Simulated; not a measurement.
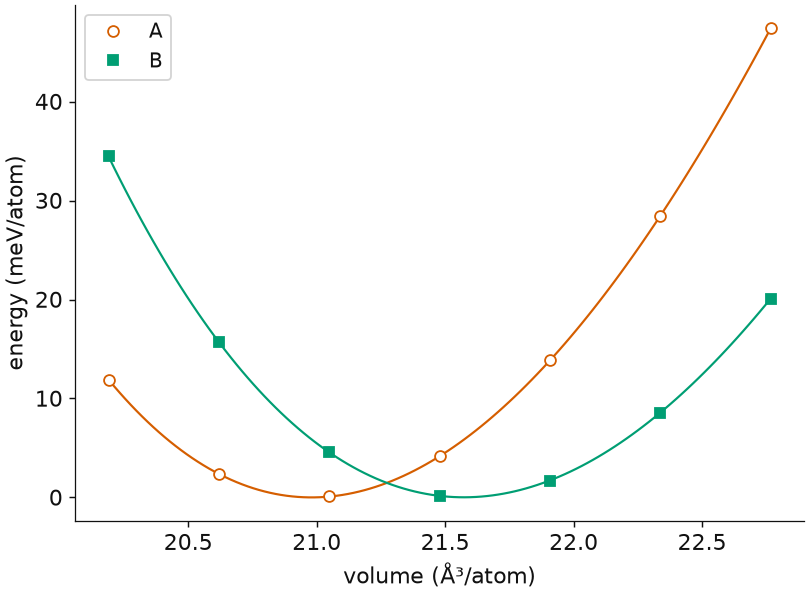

The figure compares two calculations of the energy against volume, each curve from its own zero. The first is for In₂Pt, space group Fm-3m (No. 225).

The cell holds 3 atoms.

How it was computed, with an electronic-structure code: all-electron LAPW DFT, no spin polarisation; energies at scaled volumes of the given cell, shape and fractions fixed, counted from the fit's minimum, third-order Birch-Murnaghan fit. Level: PBEsol.

| setting | value |
| --- | --- |
| k mesh | 7×7×7 |
| occupations | Fermi–Dirac |
| smearing width | 0.05 eV |
| potentials | all electron LAPW, scalar relativistic |
| program settings | basis error eV/atom 0.002 |

In the second, the level changes from PBEsol to LDA.

### Which of A and B is the second calculation, and what did the change do?

A. The equilibrium volume falls from 21.57 to 20.98 Å³/atom (−2.7 %) and the bulk modulus rises from 109 to 118 GPa (+8.3 %).

For both, limits of the calculation: spin-orbit coupling left out, heavy elements.

V0 and the bulk modulus come from third-order Birch–Murnaghan fits.

Wall-clock times with 3 atoms in the input: LDA equation of state, 58 s; PBEsol equation of state, 59 s. They ran on 2 threads of Arm Neoverse V2. This isn't a like-for-like benchmark. The hosts were shared, so the times are rough. The program was a development build.
